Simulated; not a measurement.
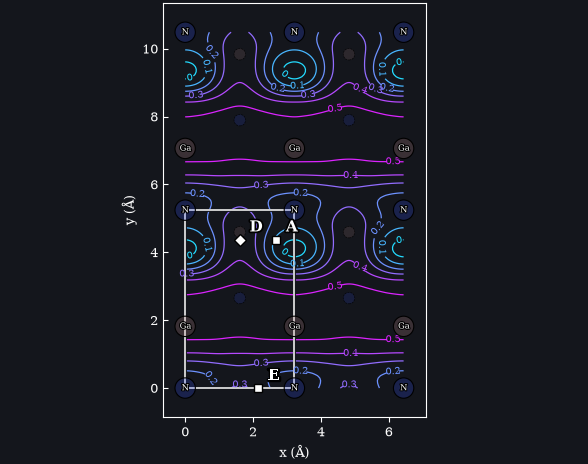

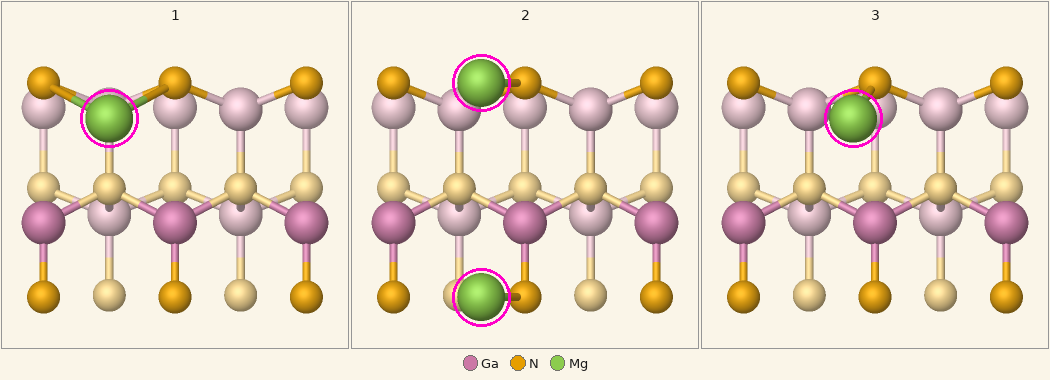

Mg on a GaN(100) slab cut from the P6_3mc phase, its upper half relaxed before the scan (16 atoms of substrate and one adsorbate in a 2 × 1 cell). Mg is moved over the surface cell; relaxed at each place: the height of the adsorbate's atoms; substrate rigid; the origin of the map has the adsorbate above N15. Places are given modulo a cell vector. The map is drawn in real space over the plane of the surface. Grid: 6 × 6 points; 24 points were computed and 12 follow by symmetry. Places are given in fractions of the 1 × 1 surface cell. Energies: eV, counted from the lowest grid point. Theory: DFT PBE, scalar-relativistic, plane waves, PAW. Settings: cutoff 420 eV, k-mesh 4×5×1, gaussian smearing 0.05 eV, no spin polarisation.

The picture shows contour lines labelled in eV, labelled circles for the atoms of the top layer and small ones for the second layer, the outline of one cell of the 2 × 2 shown, lettered points. Between grid points the surface is interpolated. The numbered pictures are the structures at these points, in random order. Rings mark the moved atoms.

Which structure belongs to which point?

Answer. A is structure 3: (5/6, 5/6) of the cell vectors [nearest 1 N at 2.18 Å], 0.081 eV; D is structure 1: (3/6, 5/6) of the cell vectors [nearest 1 Ga at 2.83 Å and 2 N at 2.76 Å], 0.374 eV; E is structure 2: (4/6, 0/6) of the cell vectors [nearest 1 N at 2.26 Å], 0.257 eV.

PAW datasets: the set soft_1.

The run behind this (17 atoms in its input) took 45 min on 4 threads of Arm Neoverse N1. The command was `dft run input.yaml --threads 4 --pin off --max-ram 12288MiB --backend cpu --events-out ev --progress --plain --runs-dir out`. The host was shared with other jobs. The program was a development build.
